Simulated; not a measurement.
Start from this file.

```
CELL_PARAMETERS angstrom
3.47111 0.00000 0.00000
0.00000 6.01207 0.00000
-0.14260 0.00000 14.25925
ATOMIC_POSITIONS crystal
Ta 0.00000 0.00000 0.75000
Ta 0.00000 0.00000 0.25000
Se 0.50000 0.83333 0.63244
Se 0.50000 0.16667 0.13244
Se 0.50000 0.83333 0.86756
Se 0.50000 0.16667 0.36756
Ta 0.50000 0.50000 0.75000
Ta 0.50000 0.50000 0.25000
Se 0.00000 0.33333 0.63244
Se 0.00000 0.66667 0.13244
Se 0.00000 0.33333 0.86756
Se 0.00000 0.66667 0.36756
```

### Describe what this structure looks like.

The solid is TaSe₂. Space group C2/c (No. 15), lattice base-centred monoclinic. Counting shared atoms by their share gives 4 Ta, 8 Se, or 12 atoms. Ta is linked to six Se in a trigonal prismatic arrangement at 2.60 to 2.62 Å. The neighbours of Se are three Ta in a trigonal pyramidal arrangement at 2.60 to 2.62 Å. Not all metal-metal contacts are counted. The bonds build TaSe2 layers parallel to (001).

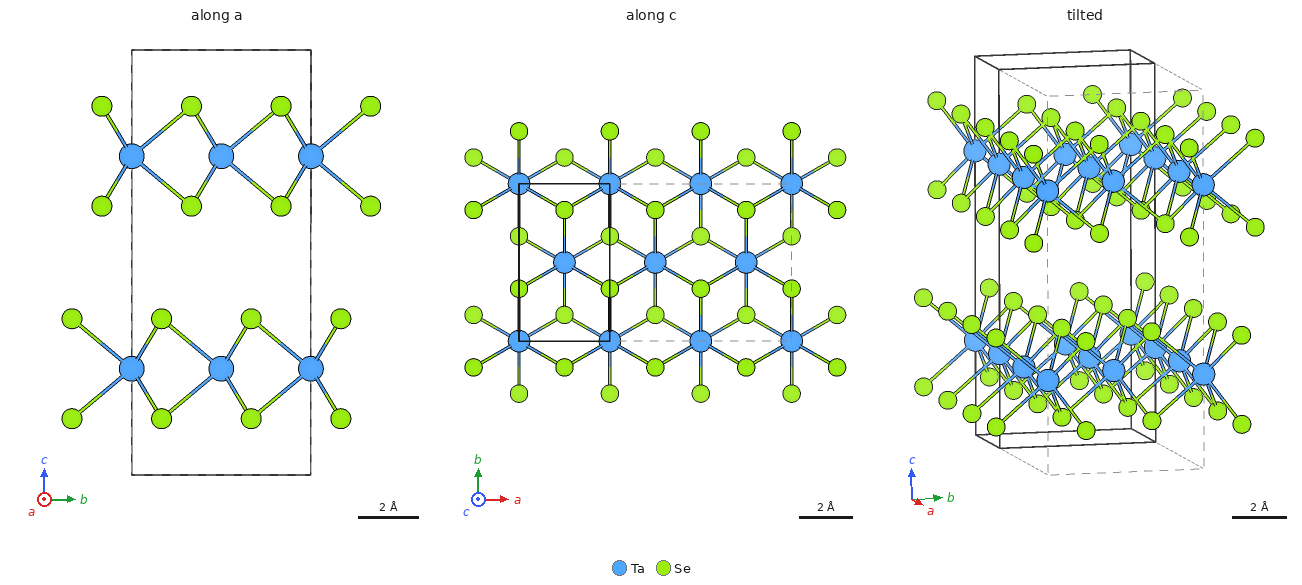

The image is a ball-and-stick drawing of a crystal, viewed along the a axis, along the c axis and slightly off an axis. A 3×1×1 array of cells is drawn; the conventional unit cell has the solid edges. A few atoms beyond the faces are included.

Origin of the cell: a structure as deposited in the Crystallography Open Database. The cell was then strained or its atoms displaced on purpose. An electronic-structure calculation with the program was run on it.

Cost: the PBE single point behind this (6 atoms in its input) took 27 s of wall time on 4 threads of Intel Xeon Platinum 8259CL (Skylake/Cascade Lake), with a peak memory of 1 GiB. Launch command: `dft run input.yaml --threads 4 --pin off --max-ram 7168MiB --backend cpu --events-out ev --progress --plain --runs-dir out`. The host was shared with other jobs. The program was a development build.
